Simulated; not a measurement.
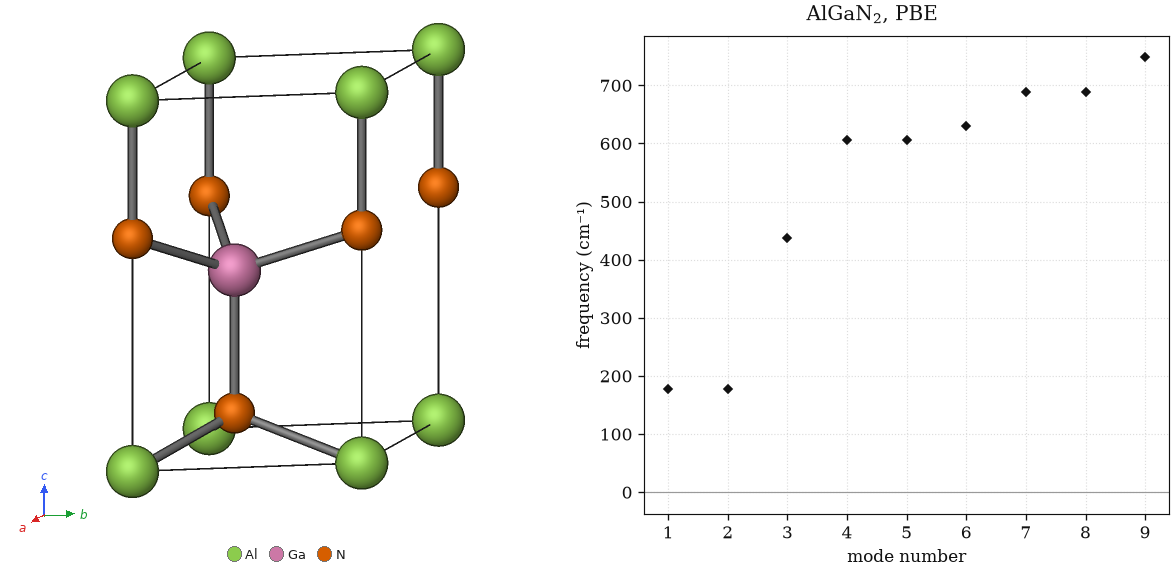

Plotted: zone-centre optical phonon frequencies (the three acoustic modes are left out) for AlGaN₂, space group P3m1 (No. 156). The conventional cell is drawn beside the plot.

Starting cell:
```yaml
crystal:
  lattice:
    - [3.09979, 0.00000, 0.00000]
    - [-1.54990, 2.68450, 0.00000]
    - [0.00000, 0.00000, 5.01870]
  atoms:
    - { symbol: Al, position: [0.00000, 0.00000, 0.99978] }
    - { symbol: Ga, position: [0.66667, 0.33333, 0.49698] }
    - { symbol: N, position: [0.66667, 0.33333, 0.11143] }
    - { symbol: N, position: [0.00000, 0.00000, 0.62821] }
```

Calculation: harmonic phonon frequencies at the zone centre with atoms at rest in the given cell, without the long-range term of polar modes, the three translations left out, imaginary frequencies are negative; plane waves with PAW datasets, Γ-centred k mesh. Level: PBE, no spin polarisation.

- wave cutoff: 420 eV
- k mesh: 12×12×6
- occupations: fixed
- pressure: 15 GPa
- phonon method: linear response

Is the structure dynamically stable by these modes?

No frequency is imaginary, so the structure is stable to these displacements (zone-boundary modes weren't tested here).

Where does the highest mode lie?

The highest mode lies at 748.0 cm⁻¹ (without the field of polar modes).

List the optical modes with their degeneracies.

177.9 (×2), 437.9, 606.4 (×2), 630.0, 687.8 (×2), 748.0 cm⁻¹.

The PBE phonon run behind this took 5.2 min on one thread of Intel Xeon Platinum 8259CL (Skylake/Cascade Lake), with a peak memory of 1.5 GiB. The command was `dft run input.yaml --threads 1 --pin off --max-ram 3072MiB --backend cpu --events-out ev --progress --plain --runs-dir out`. The host was shared, so the time is rough. The program was a development build.
